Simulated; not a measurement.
# Geometry relaxation of Hg

The run: geometry relaxation of Hg (P6/mmm, 3 atoms in the cell). Method and program: DFT PBE+D3(BJ), scalar-relativistic, plane waves, PAW, no spin polarisation.

The structure derives from an entry of the Crystallography Open Database.

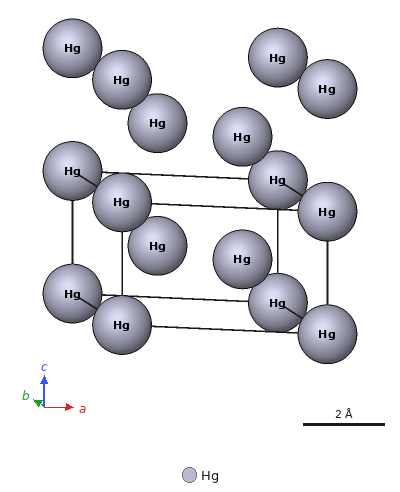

Figure 1. The starting structure (spheres-only view of the cell of the calculation, repeated 1 × 1 × 2, seen slightly off an axis).

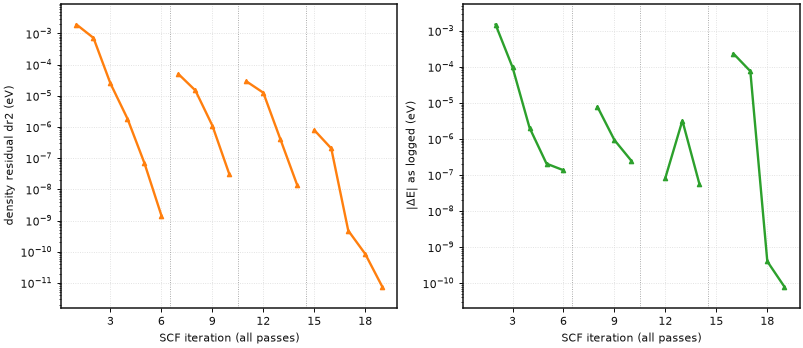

Figure 2. Convergence of the self-consistent field: density residual dr2 and size of the energy change against the SCF iteration. The dotted lines part the SCF passes of the relaxation: geometry steps, rejected trials and re-solves on a re-selected basis. The passes take 6, 4, 4 and 5 iterations.

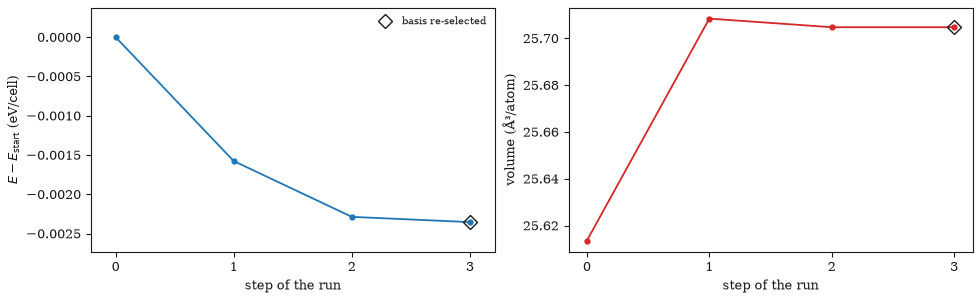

Figure 3. Progress of the relaxation, step by step (the first geometry is step 0 here and step 1 in the log).

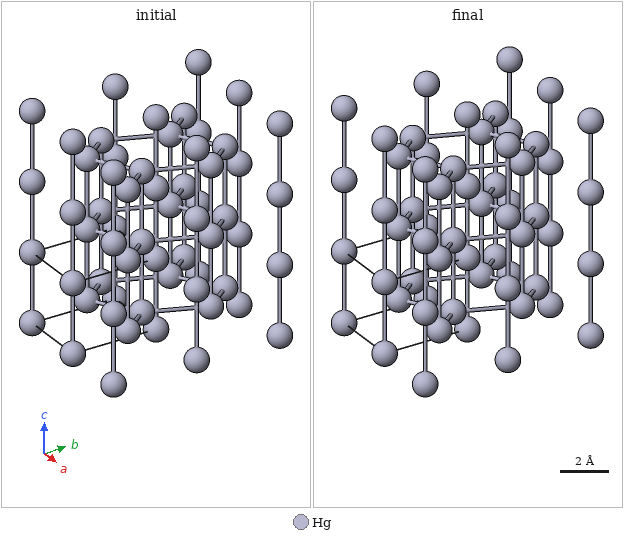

Figure 4. Before (left) and after (right) the relaxation, at one scale (ball-and-stick view of the cell of the calculation, repeated 2 × 2 × 3, seen slightly off an axis). The energy falls by 2.3 meV per cell of the calculation in 2 geometry steps. All forces vanish by symmetry, so only the cell relaxes. The pressure goes from 0.15 to 0.02 GPa. No atom moves by more than 0.005 Å relative to the cell. The volume changes by +0.4 %, with a = b 5.353 → 5.326 Å (−0.5 %), c 3.097 → 3.139 Å (+1.4 %). Among the contacts that change: Hg1–Hg1 3.097 → 3.139 Å, Hg1–Hg3 3.090 → 3.075 Å. The space group stays P6/mmm (No. 191). A last SCF at the same geometry on a re-selected plane-wave basis shifts the energy by −0.1 meV per cell of the calculation. (Atoms are counted from 1 in the order of the input.)

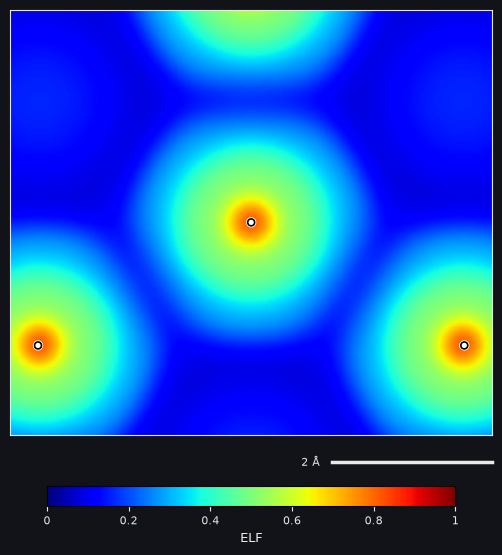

Figure 5. Electron localisation function on the (001) plane of the conventional cell. Circles mark the nuclei in the plane (Hg). The section cuts through Hg sites. Hg–Hg (3.08 Å): the ELF is about 0.15 at the midpoint (no localised pair between them). The strong features right at Hg lie inside the PAW spheres (semicore, d or f shells) and say nothing about bonding. Core electrons are frozen (PAW), so the fields are smoothed inside the atomic spheres.

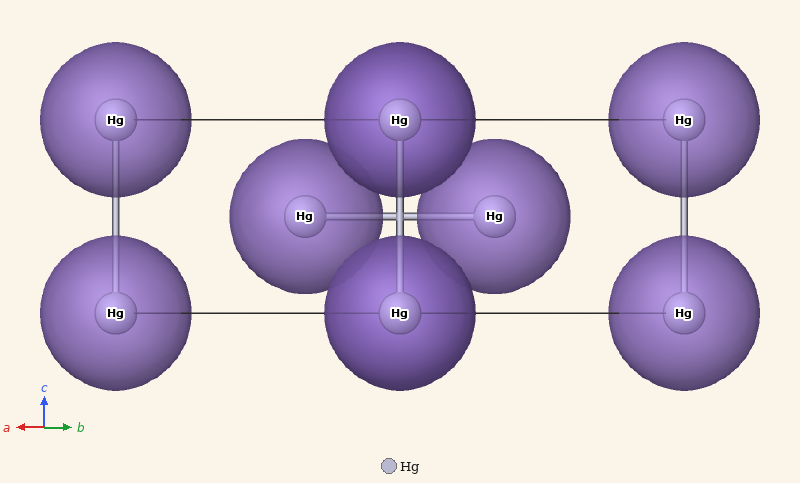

Figure 6. Isosurface of the valence charge density (pseudo) at 0.3 e/Å³ (purple), seen along [110]. Sticks mark near contacts. The outline is the cell set on symmetry axes. At this value the density breaks into separate islands; it holds about 90 % of the electrons treated as valence (semicore included). It is pinched off along the Hg–Hg (3.08 Å) and Hg–Hg (3.14 Å) contacts. On the grid the lowest density along these lines, outside the cores, is 0.2 e/Å³ (Hg–Hg, 3.08 Å) and 0.18 e/Å³ (Hg–Hg, 3.14 Å).

The input that produced these results follows, with the program's output.

Input file:
```yaml
crystal:
  lattice:
    - [5.3526066616, 0.0, 0.0]
    - [-2.6763033308, 4.6354933454, 0.0]
    - [0.0, 0.0, 3.0969184761]
  atoms:
    - { symbol: Hg, position: [0.3333333333, 0.6666666667, 0.5] }
    - { symbol: Hg, position: [0.0, 0.0, 0.0] }
    - { symbol: Hg, position: [0.6666666667, 0.3333333333, 0.5] }
basis:
  ecutwfc: 420
kpoints:
  mp_grid: { grid: [9, 9, 14] }
hamiltonian:
  xc: pbe
  dispersion: d3bj
scf:
  occupations: { method: gaussian, width: 0.1 }
output:
  forces: true
  stress: true
  eigenvalues: true
  write_density: true
  write_potential: true
  elf: true
  volumetric_format: npy
relax:
  adjacent_minimum: "off"
  f_tol: 0.005
  max_steps: 80
  cell: { stress_tol: 0.05 }
```

Launch command:
```bash
dft run input.yaml --threads 1 --pin off --max-ram 2560MiB --backend cpu --events-out ev --progress --plain --runs-dir out
```

The program's output:
```
Engine: dft, aarch64-unknown-linux-gnu
Pseudopotentials: kind: paw
Pseudopotential: Hg, paw, valence charge 20, recommended cutoff 420 eV (normal), Hg.paw
Functional definition: PBE
  parameter kappa = 0.804
  parameter beta = 0.06672455060314922
  exchange = pbe_x(kappa = kappa, mu = beta*pi^2/3)
  correlation = pbe_c(beta = beta)
Crystal: 3 atoms, lattice volume = 76.841 Å³
Basis set: ecut = 420 eV, 1505 PW (Γ), exchange–correlation on 72×72×48 points (8 copies of the dense FFT grid, shifted against one another)
Bands: 36, of which v1, the nominal top of the filled ones, is band 30 counted from 1 (29 counted from 0)
Symmetry: 24 space group operations
Space group: P6/mmm (ITA 191), of the structure as read, at distance tolerance 4.3e-5 Å
k-points: 96 of 1134
Non-local potential: Hg, projectors of the file, l = 0: 3, l = 1: 2, l = 2: 2, l = 3: 1
PAW form: soft (Blöchl's): semilocal exchange-correlation on the pseudo side does not see the compensation charge
PAW one-centre angular grid: Hg, 590 points (default); XC on 64 Gauss nodes
Initial density: superposition of atomic densities (neutral atoms: chi_scale 0, normalization atom), corrected by the library's trained network
Initial wavefunctions: pseudopotential atomic-orbital guess
Functional: x = pbe(κ = 0.804, μ = 0.2195149727645171), c = pbe(β = 0.06672455060314922)
SCF iter   1: F=—  HF=-41441.519252 eV  |F-HF|=—  |Δ(HF+E_count)|=         —  Δρ=1.53e-3  dr2=1.94e-3  ethr=1.77e-3  ⟨swp⟩=5.9  Hψ=12441  notcnv=0  defer=10
preconditioner: auto → Resta (q_TF=auto, 2.618 Å⁻¹)  ε∞=6.4  [insulator: Δε(μ)=0.120 eV  Ē_g=10.958 eV  σ=0.100 eV  W_gap=0.54  n_scr=26 (ndim 8)  ℏωp=25.4 eV  f_vac=0.000  D(μ)=0.26/eV (n_scr^D=0)  ε∞_Penn≈6.4]
SCF iter   2: F=—  HF=-41441.520739 eV  |F-HF|=—  |Δ(HF+E_count)|=   1.49e-3  Δρ=8.93e-4  dr2=7.22e-4  ethr=3.23e-6  ⟨swp⟩=2.2  Hψ=5834  notcnv=0  defer=13
SCF iter   3: F=—  HF=-41441.520642 eV  |F-HF|=—  |Δ(HF+E_count)|=   9.71e-5  Δρ=1.77e-4  dr2=2.49e-5  ethr=1.20e-6  ⟨swp⟩=2.0  Hψ=4969  notcnv=0  defer=13
SCF iter   4: F=—  HF=-41441.520640 eV  |F-HF|=—  |Δ(HF+E_count)|=   2.05e-6  Δρ=5.10e-5  dr2=1.86e-6  ethr=4.15e-8  ⟨swp⟩=2.0  Hψ=5285  notcnv=0  defer=13
iter 5 did not close the SCF: its close was put off for the readings that it lacked (scf_convergence_deferred on its scf_iter line)
SCF iter   5: F=-41441.520641 eV  HF=-41441.520640 eV  |F-HF|=1.22e-7  |Δ(HF+E_count)|=   2.06e-7  Δρ=1.29e-5  dr2=6.95e-8  ethr=3.09e-9  ⟨swp⟩=2.0  Hψ=5336  notcnv=0  defer=13
SCF iter   6: F=-41441.520641 eV  HF=-41441.520641 eV  |F-HF|=3.53e-9  |Δ(HF+E_count)|=   1.35e-7  Δρ=1.98e-6  dr2=1.45e-9  ethr=1.16e-10  ⟨swp⟩=9.3  Hψ=21906  notcnv=0
SCF 1 converged in 6 iterations: F = -41441.520641 eV  dr2 = 1.45e-9
  greatest PAW one-centre occupation: 1.000 electrons in one spin orbital (limit 2), on the Hg atom at site 2 (counted from 0), in its partial waves of l = 0
relax step   1: F+E_penalty+E_count = -41441.52064063 eV  Δ(F+E_penalty+E_count) = +0.000e0 eV  max|allowed force component| = 3.547e-17 eV/Å  Δτ_max = 0.0000 Å  P = +0.152 GPa  Ω = 76.841 Å³  (6 SCF iters, dr2 threshold 1.00e-7 eV, accepted)
Crystal: 3 atoms, lattice volume = 77.125 Å³
Basis set: ecut = 420 eV, 1517 PW (Γ), exchange–correlation on 72×72×48 points (8 copies of the dense FFT grid, shifted against one another)
Initial density: handed on by an earlier stage of this run
Initial wavefunctions: those handed on with the density
iter 1 solved again at ethr=8.76e-8 eV; its pass at ethr=3.10e-3 eV (dr2=5.25e-5 eV) is discarded
SCF iter   1: F=—  HF=-41441.522225 eV  |F-HF|=—  |Δ(HF+E_count)|=         —  Δρ=2.47e-4  dr2=5.02e-5  ethr=8.76e-8  ⟨swp⟩=2.7  Hψ=18010  notcnv=0
preconditioner: auto → Resta (q_TF=auto, 2.616 Å⁻¹)  ε∞=6.4  [insulator: Δε(μ)=0.130 eV  Ē_g=10.929 eV  σ=0.100 eV  W_gap=0.62  n_scr=26 (ndim 8)  ℏωp=25.4 eV  f_vac=0.000  D(μ)=0.26/eV (n_scr^D=0)  ε∞_Penn≈6.4]
SCF iter   2: F=—  HF=-41441.522217 eV  |F-HF|=—  |Δ(HF+E_count)|=   7.77e-6  Δρ=1.37e-4  dr2=1.49e-5  ethr=8.37e-8  ⟨swp⟩=1.5  Hψ=4176  notcnv=0
SCF iter   3: F=—  HF=-41441.522218 eV  |F-HF|=—  |Δ(HF+E_count)|=   9.28e-7  Δρ=3.55e-5  dr2=1.11e-6  ethr=2.48e-8  ⟨swp⟩=2.6  Hψ=5200  notcnv=0
SCF iter   4: F=-41441.522218 eV  HF=-41441.522218 eV  |F-HF|=1.45e-9  |Δ(HF+E_count)|=   2.46e-7  Δρ=5.41e-6  dr2=3.05e-8  ethr=5.00e-10  ⟨swp⟩=9.1  Hψ=21801  notcnv=0
SCF 2 converged in 4 iterations: F = -41441.522218 eV  dr2 = 3.05e-8
relax step   2: F+E_penalty+E_count = -41441.52221825 eV  Δ(F+E_penalty+E_count) = -1.578e-3 eV  max|allowed force component| = 3.701e-17 eV/Å  Δτ_max = 0.0000 Å  P = +0.035 GPa  Ω = 77.125 Å³  energy of the carried Pulay correction = -8.604e-5 eV  (4 SCF iters, dr2 threshold 3.00e-7 eV, accepted)
Crystal: 3 atoms, lattice volume = 77.114 Å³
iter 1 solved again at ethr=7.59e-8 eV; its pass at ethr=3.10e-3 eV (dr2=4.56e-5 eV) is discarded
SCF iter   1: F=—  HF=-41441.522924 eV  |F-HF|=—  |Δ(HF+E_count)|=         —  Δρ=2.06e-4  dr2=2.92e-5  ethr=7.59e-8  ⟨swp⟩=2.4  Hψ=17983  notcnv=0
preconditioner: auto → Resta (q_TF=auto, 2.617 Å⁻¹)  ε∞=6.4  [insulator: Δε(μ)=0.106 eV  Ē_g=10.926 eV  σ=0.100 eV  W_gap=0.54  n_scr=26 (ndim 8)  ℏωp=25.4 eV  f_vac=0.000  D(μ)=0.28/eV (n_scr^D=0)  ε∞_Penn≈6.4]
SCF iter   2: F=—  HF=-41441.522924 eV  |F-HF|=—  |Δ(HF+E_count)|=   8.38e-8  Δρ=1.32e-4  dr2=1.26e-5  ethr=4.86e-8  ⟨swp⟩=1.0  Hψ=3456  notcnv=0
SCF iter   3: F=—  HF=-41441.522927 eV  |F-HF|=—  |Δ(HF+E_count)|=   3.22e-6  Δρ=1.92e-5  dr2=4.11e-7  ethr=2.09e-8  ⟨swp⟩=2.2  Hψ=4393  notcnv=0
SCF iter   4: F=-41441.522928 eV  HF=-41441.522928 eV  |F-HF|=1.83e-9  |Δ(HF+E_count)|=   5.67e-8  Δρ=3.88e-6  dr2=1.35e-8  ethr=3.94e-10  ⟨swp⟩=8.9  Hψ=20792  notcnv=0
SCF 3 converged in 4 iterations: F = -41441.522928 eV  dr2 = 1.35e-8
relax step   3: F+E_penalty+E_count = -41441.52292750 eV  Δ(F+E_penalty+E_count) = -7.093e-4 eV  max|allowed force component| = 1.156e-16 eV/Å  Δτ_max = 0.0000 Å  P = +0.025 GPa  Ω = 77.114 Å³  energy of the carried Pulay correction = -7.728e-5 eV  (4 SCF iters, dr2 threshold 2.36e-7 eV, accepted)
Initial wavefunctions: pseudopotential atomic-orbital guess (no wavefunctions were taken with the density)
iter 1 solved again at ethr=5.14e-9 eV; its pass at ethr=3.10e-3 eV (dr2=3.08e-6 eV) is discarded
SCF iter   1: F=—  HF=-41441.522685 eV  |F-HF|=—  |Δ(HF+E_count)|=         —  Δρ=2.11e-4  dr2=7.97e-7  ethr=5.14e-9  ⟨swp⟩=4.1  Hψ=21913  notcnv=0
preconditioner: auto → Resta (q_TF=auto, 2.617 Å⁻¹)  ε∞=6.4  [insulator: Δε(μ)=0.106 eV  Ē_g=10.925 eV  σ=0.100 eV  W_gap=0.54  n_scr=26 (ndim 8)  ℏωp=25.4 eV  f_vac=0.000  D(μ)=0.28/eV (n_scr^D=0)  ε∞_Penn≈6.4]
SCF iter   2: F=—  HF=-41441.522920 eV  |F-HF|=—  |Δ(HF+E_count)|=   2.34e-4  Δρ=1.07e-4  dr2=2.06e-7  ethr=1.33e-9  ⟨swp⟩=1.0  Hψ=3460  notcnv=0
SCF iter   3: F=—  HF=-41441.522995 eV  |F-HF|=—  |Δ(HF+E_count)|=   7.56e-5  Δρ=1.01e-6  dr2=4.76e-10  ethr=3.44e-10  ⟨swp⟩=2.0  Hψ=4609  notcnv=0
SCF iter   4: F=—  HF=-41441.522995 eV  |F-HF|=—  |Δ(HF+E_count)|=  4.00e-10  Δρ=3.42e-7  dr2=8.48e-11  ethr=1.00e-12  ⟨swp⟩=7.4  Hψ=18349  notcnv=0
SCF iter   5: F=-41441.522995 eV  HF=-41441.522995 eV  |F-HF|=7.28e-12  |Δ(HF+E_count)|=  8.00e-11  Δρ=8.63e-8  dr2=7.61e-12  ethr=1.00e-12  ⟨swp⟩=5.4  Hψ=14271  notcnv=0
SCF 4 converged in 5 iterations: F = -41441.522995 eV  dr2 = 7.61e-12
relax step   4: F+E_penalty+E_count = -41441.52299542 eV  Δ(F+E_penalty+E_count) = -6.792e-5 eV  max|allowed force component| = 1.079e-16 eV/Å  Δτ_max = 0.0000 Å  P = +0.024 GPa  Ω = 77.114 Å³  stress off target by 3.56e-2 GPa  SCF on the basis re-selected at this cell (its energy is not comparable with the rows above)  (5 SCF iters)
basis re-selected at this cell: Δ(F+E_penalty+E_count) = -6.792e-5 eV, ΔP = -0.001 GPa vs the last step (what re-selecting the basis moved, of the pressure what is left beyond the Pulay correction that the steps carried, after the strain that the cell walked since its last selection, with what the two solves' SCF thresholds leave and, on support functions, any second-order correction that the steps lacked; it is no measure of the basis error at this ecutwfc). This SCF's stress stands 3.56e-2 GPa from its target on what of the cell is left free (relax.cell.stress_tol is 5.00e-2 GPa) and its largest allowed force component is 1.08e-16 eV/Å (relax.f_tol is 5.00e-3 eV/Å): within both
SCF converged after 5 iterations
Free energy (F): -41441.522995 eV
Harris-Foulkes:  -41441.522995 eV  (|F-HF|=7.28e-12)
Internal energy: -41441.521605 eV  (E = F + TS)
E sigma→0 (E₀):  -41441.522300 eV
Entropy (-TS):   -0.001390 eV (-0.463 meV/atom)
Fermi energy:    13.240213 eV
--- Per-component energies (eV) ---
  E_band       = -1244.210363
  E_kinetic    = 1814.667143
  E_local      = -7906.072663  (includes V_loc(G=0)·N_el)
  E_nonlocal   = 217.400010
  E_hartree    = 3374.043361
  E_xc         = -662.172098
  E_vxc        = -787.877852  (∫ρ·V_xc dr)
  E_paw        = -29835.685815  (= ΣΔE_a)
  E_vpaw       = -1330.416438  (= ΣTr[D̂ρ^β])
  E_aug_tail   = 0.002804  (compensation charges beyond the density's cutoff)
  E_ewald      = -8442.479968
  E_disp       = -1.224378  (pairwise vdW)
  E_smearing   = -0.001390  (= −TS)
  E_closure    = 0.000000  (closes the sum)
  Σ components = -41441.522995   (vs F -41441.522995, Δ=0.00e0)
--- Forces (eV/Å), atoms counted from 1 ---
  atom   1  Hg     0.00000000    -0.00000000    -0.00000000
  atom   2  Hg    -0.00000000     0.00000000     0.00000000
  atom   3  Hg     0.00000000     0.00000000     0.00000000
  max |Σ_I F_I| component: 9.25e-18 eV/Å
--- Stress (GPa, compression-positive) ---
        0.018612       0.000000       0.000000
       -0.000000       0.018612       0.000000
        0.000000       0.000000       0.035612
  P = ⅓ Tr σ = 0.0243 GPa (0.243 kbar)
--- Band table (eV; the first three rows and the last of 96) ---
  k-point 0: bands = ["-101.4094", "-101.4081", "-101.2415", "-49.8677", "-49.8677", "-49.8439", "-49.8439", "-49.8417", "-49.8380", "-49.6867", "-49.6867", "-49.6812", "4.8249", "5.5869", "6.0520", "6.2390", "6.4151", "6.4151", "6.5927", "6.5927", "6.7252", "6.7252", "6.8831", "6.8831", "6.9850", "6.9850", "7.4894", "7.4894", "11.9862", "12.3855", "15.0867", "15.0867", "15.1486", "15.1486", "21.4867", "26.4244"]
  k-point 1: bands = ["-101.4093", "-101.4080", "-101.2415", "-49.8677", "-49.8677", "-49.8438", "-49.8438", "-49.8430", "-49.8393", "-49.6866", "-49.6866", "-49.6825", "4.9128", "5.6510", "6.1298", "6.2930", "6.4125", "6.4125", "6.5599", "6.5599", "6.6337", "6.6337", "6.9540", "6.9540", "6.9809", "6.9809", "7.4708", "7.4708", "12.0192", "12.4365", "15.1764", "15.1764", "15.2589", "15.2589", "20.6972", "27.1912"]
  k-point 2: bands = ["-101.4092", "-101.4080", "-101.2414", "-49.8674", "-49.8674", "-49.8467", "-49.8435", "-49.8435", "-49.8429", "-49.6864", "-49.6864", "-49.6862", "5.1549", "5.8422", "6.3518", "6.3716", "6.3716", "6.4598", "6.4717", "6.4717", "6.5171", "6.5171", "6.9598", "6.9598", "7.0485", "7.0485", "7.4281", "7.4281", "12.1217", "12.5968", "15.4342", "15.4342", "15.5792", "15.5792", "19.1300", "26.0165"]
  k-point 95: bands = ["-101.4081", "-101.4081", "-101.2409", "-49.8678", "-49.8661", "-49.8661", "-49.8538", "-49.8538", "-49.8399", "-49.7074", "-49.6849", "-49.6849", "5.7121", "6.0393", "6.1721", "6.1721", "6.2754", "6.2754", "6.4441", "6.4441", "6.8146", "6.9442", "6.9442", "7.4633", "7.5759", "7.6434", "7.6434", "12.0728", "12.0728", "12.5142", "12.7665", "13.7546", "13.7546", "19.9460", "21.0051", "21.0051"]
--- Relaxed structure (3 steps of the walk, 3 accepted, 1 SCFs on fresh bases) ---
  F+E_penalty+E_count = -41441.52299542 eV   max|allowed force component| = 1.079e-16 eV/Å   (the final SCF, on the basis selected at the relaxed cell)
  cell:  # Å, volume = 77.1142 Å³
    - [5.3261420240434685, 1.6165316116035435e-33, -1.4548784504431893e-33]
    - [-2.6630710120217342, 4.612574296985513, -1.1253523977996647e-34]
    - [-8.417655618124525e-34, -5.611770412083017e-34, 3.1389057290187377]
  atoms:
    - { symbol: Hg, position: [0.3333333333333333, 0.6666666666666666, 0.5] }
    - { symbol: Hg, position: [-1.1543955363988881e-34, -2.4216649547157823e-50, -1.6472184286297693e-83] }
    - { symbol: Hg, position: [0.6666666666666666, 0.3333333333333333, 0.5] }
```

Trajectory as extended XYZ (Å, eV, eV/Å), 4 frames, from step=1 to step=4:
```
3
Lattice="5.3526 0.0000 0.0000 -2.6763 4.6355 0.0000 0.0000 0.0000 3.0969" Properties=species:S:1:pos:R:3:forces:R:3 step=1 energy=-41441.52064 pressure_GPa=0.15
Hg    0.0000    3.0903    1.5485    0.0000   0.0000   0.0000
Hg    0.0000    0.0000    0.0000    0.0000   0.0000   0.0000
Hg    2.6763    1.5452    1.5485    0.0000   0.0000   0.0000
3
Lattice="5.3447 0.0000 0.0000 -2.6724 4.6287 0.0000 0.0000 0.0000 3.1176" Properties=species:S:1:pos:R:3:forces:R:3 step=2 energy=-41441.52222 pressure_GPa=0.04
Hg    0.0000    3.0858    1.5588    0.0000   0.0000   0.0000
Hg    0.0000    0.0000    0.0000    0.0000   0.0000   0.0000
Hg    2.6724    1.5429    1.5588    0.0000   0.0000   0.0000
3
Lattice="5.3261 0.0000 0.0000 -2.6631 4.6126 0.0000 0.0000 0.0000 3.1389" Properties=species:S:1:pos:R:3:forces:R:3 step=3 energy=-41441.52293 pressure_GPa=0.03
Hg    0.0000    3.0751    1.5695    0.0000   0.0000   0.0000
Hg    0.0000    0.0000    0.0000    0.0000   0.0000   0.0000
Hg    2.6631    1.5375    1.5695    0.0000   0.0000   0.0000
3
Lattice="5.3261 0.0000 0.0000 -2.6631 4.6126 0.0000 0.0000 0.0000 3.1389" Properties=species:S:1:pos:R:3:forces:R:3 step=4 energy=-41441.52299 pressure_GPa=0.02
Hg    0.0000    3.0751    1.5695    0.0000   0.0000   0.0000
Hg    0.0000    0.0000    0.0000    0.0000   0.0000   0.0000
Hg    2.6631    1.5375    1.5695    0.0000   0.0000   0.0000
```

Key numbers:

| quantity | value |
| --- | --- |
| outcome | converged |
| space group (tolerance 0.01 Å) | P6/mmm (191) |
| electrons treated | 60 |
| free energy | −41441.5230 eV |
| Fermi energy | 13.240 eV |
| gap on the k-point mesh | none (metallic) |
| pressure | 0.02 GPa |
| final volume | 77.11 Å³ |
| largest force (length of the vector) at the end | under 0.001 eV/Å |
| final cell | a = 5.326 Å, b = 5.326 Å, c = 3.139 Å, α = 90.00°, β = 90.00°, γ = 120.00° |
| hardware | 1 thread of Arm Neoverse V1, 24 GiB of memory available, shared host |
| wall time | 52 s |
| peak memory | 0.46 GiB |

Notes:

Spin–orbit coupling is left out, which matters for Hg.
